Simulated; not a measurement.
# A series of single points on SnO

System: SnO (P2₁, 4 atoms in the cell).
Method: DFT PBE+D3(BJ), scalar-relativistic, plane waves, PAW, no spin polarisation.

The 6 runs differ only in the geometry, by a strain of the cell at fixed fractional positions. Against run 4, the strain is εxx = η, εxy = 0.04 η and εyy = η. The structure derives from a Materials Project entry.

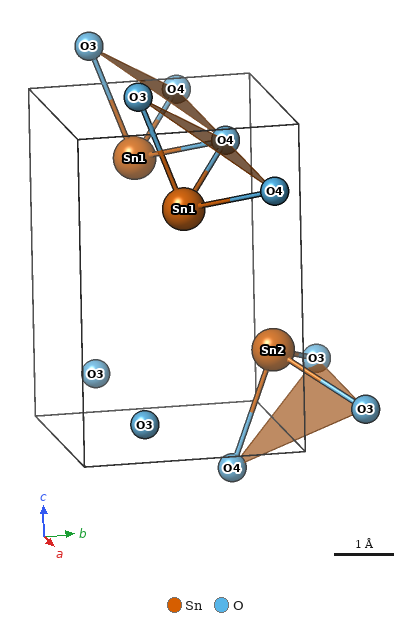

Figure 1. The structure of run 4 (polyhedral view of the cell of the calculation, set on other vectors, seen slightly off an axis; polyhedra are completed across the faces of the cell; atoms are numbered from 1 in the order of the input).

### Input of run 4
```yaml
crystal:
  lattice:
    - [3.3475001592, -0.1339000064, 0.0]
    - [-0.2288823012, 5.72205753, 0.0]
    - [0.0, 0.0, 3.9124910623]
  atoms:
    - { symbol: Sn, position: [0.0, 0.2345104856, 0.5269946555] }
    - { symbol: Sn, position: [0.5, 0.7654895144, 0.0269946555] }
    - { symbol: O, position: [0.0, 0.8836051479, 0.7230063445] }
    - { symbol: O, position: [0.5, 0.1163948521, 0.2230063445] }
basis:
  ecutwfc: 520.0
kpoints:
  mp_grid: { grid: [8, 6, 8] }
hamiltonian:
  xc: pbe
  dispersion: d3bj
scf:
  occupations: { method: gaussian, width: 0.05 }
output:
  forces: true
  stress: true
  eigenvalues: true
```

Command:
```bash
dft run input.yaml --threads 1 --pin off --max-ram 2048MiB --backend cpu --events-out ev --progress --plain --runs-dir out
```

Run 2 differs from it as follows:
```diff
-    - [3.3475001592, -0.1339000064, 0.0]
-    - [-0.2288823012, 5.72205753, 0.0]
+    - [3.1021283975, -0.1339000064, 0.0]
+    - [-0.2288823012, 5.3026307131, 0.0]
```

### Results, with one run withheld

```tsv
run	strain parameter η (%)	free energy per atom, from the lowest run given (meV)	pressure (GPa)	gap on the mesh (eV)
1	−11.0176	402.56	36.77	0.71
2	−7.3417	?	?	?
3	−3.6759	38.44	8.46	1.19
4	0.0000	0.00	0.26	1.30
5	3.6759	28.07	−5.43	1.41
6	7.3417	105.91	−8.93	1.40
```

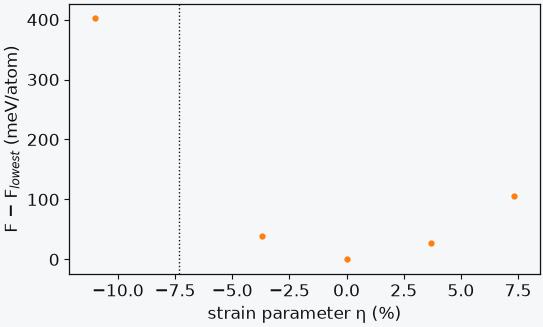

Figure 2. Free energy per atom of the runs given; the dotted line marks run 2.

Estimate the energy of run 2 from the others.

A cubic polynomial in the coordinate, fitted to the 5 runs given, misses them by at most 0.61 meV per atom. With x = η + 0.7352, it reads F = 1.139 − 4.3141 x + 2.6832 x² − 0.067465 x³ (meV per atom). At run 2 it gives 166.20 meV per atom, and the run itself gives 163.36. The fit has its minimum at η = 0.0947 %. So low a polynomial doesn't follow these energies more closely. The gap on the mesh lies between 0.71 eV (run 1) and 1.41 eV (run 5); run 2 has 1.02 eV. These are gaps of this functional on this mesh, which can miss the band edges; they aren't the measured gap.

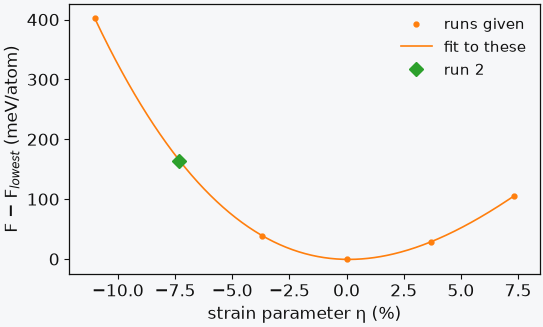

Figure 3. The fit and the withheld run.

### Output, shortened to warnings, some set-up lines, iterations and results (run 2)
```
Basis set: ecut = 520 eV, 1719 PW (Γ), exchange–correlation on 48×80×60 points (8 copies of the dense FFT grid, shifted against one another)
Symmetry: 2 space group operations
k-points: 130 of 384 (time reversal used)
Initial density: superposition of atomic densities (neutral atoms: chi_scale 0, normalization atom), corrected by the library's trained network
[...]
SCF iter   1: F=—  HF=-13183.288545 eV  |F-HF|=—  |Δ(HF+E_count)|=         —  Δρ=3.60e-3  dr2=6.88e-3  ethr=1.77e-3  ⟨swp⟩=6.2  Hψ=14794  notcnv=0
SCF iter   2: F=—  HF=-13183.287935 eV  |F-HF|=—  |Δ(HF+E_count)|=   6.09e-4  Δρ=1.75e-3  dr2=9.97e-4  ethr=1.72e-5  ⟨swp⟩=2.9  Hψ=6843  notcnv=0
SCF iter   3: F=—  HF=-13183.288173 eV  |F-HF|=—  |Δ(HF+E_count)|=   2.38e-4  Δρ=4.23e-4  dr2=7.58e-5  ethr=2.49e-6  ⟨swp⟩=2.6  Hψ=4435  notcnv=0
SCF iter   4: F=—  HF=-13183.288229 eV  |F-HF|=—  |Δ(HF+E_count)|=   5.59e-5  Δρ=6.72e-5  dr2=2.09e-6  ethr=1.90e-7  ⟨swp⟩=2.8  Hψ=5492  notcnv=0
SCF iter   5: F=—  HF=-13183.288230 eV  |F-HF|=—  |Δ(HF+E_count)|=   1.28e-6  Δρ=2.48e-5  dr2=6.50e-7  ethr=5.23e-9  ⟨swp⟩=2.0  Hψ=5720  notcnv=0
SCF iter   6: F=-13183.288230 eV  HF=-13183.288230 eV  |F-HF|=9.81e-9  |Δ(HF+E_count)|=   1.19e-7  Δρ=6.76e-6  dr2=2.91e-8  ethr=2.50e-10  ⟨swp⟩=4.1  Hψ=14098  notcnv=0
SCF 1 converged in 6 iterations: F = -13183.288230 eV  dr2 = 2.91e-8
SCF converged after 6 iterations
Free energy (F): -13183.288230 eV
Harris-Foulkes:  -13183.288230 eV  (|F-HF|=9.81e-9)
Internal energy: -13183.288230 eV  (E = F + TS)
E sigma→0 (E₀):  -13183.288230 eV
Fermi energy:    11.111761 eV
--- Per-component energies (eV) ---
  E_band       = -146.282609
  E_kinetic    = 733.876220
  E_local      = -2587.712689  (includes V_loc(G=0)·N_el)
  E_nonlocal   = 33.914592
  E_hartree    = 1421.801799
  E_xc         = -915.318691
  E_vxc        = -383.937454  (∫ρ·V_xc dr)
  E_paw        = -8591.942491  (= ΣΔE_a)
  E_vpaw       = -786.025401  (= ΣTr[D̂ρ^β])
  E_aug_tail   = 0.001533  (compensation charges beyond the density's cutoff)
  E_ewald      = -3276.877270
  E_disp       = -1.031232  (pairwise vdW)
  E_smearing   = -0.000000  (= −TS)
  E_closure    = 0.000000  (closes the sum)
  Σ components = -13183.288230   (vs F -13183.288230, Δ=0.00e0)
--- Forces (eV/Å), atoms counted from 1 ---
  atom   1  Sn     0.73517076     2.90449666     0.73942654
  atom   2  Sn    -0.73517076    -2.90449666     0.73942654
  atom   3  O      0.32012090    -0.56659549    -0.73937613
  atom   4  O     -0.32012090     0.56659549    -0.73937613
  max |Σ_I F_I| component: 1.01e-4 eV/Å
--- Stress (GPa, compression-positive) ---
       22.081120       2.762600       0.000000
        2.762600      22.175823       0.000000
        0.000000       0.000000      16.110439
  P = ⅓ Tr σ = 20.1225 GPa (201.225 kbar)
```

Run times: 6 timed runs behind this (PBE+D3(BJ) single point; inputs of 4 atoms) took 9.8 to 14 s of wall time each (median 11 s), on one thread of Intel Xeon 6975P-C (Granite Rapids). The hosts were shared with other jobs. The program was a development build.
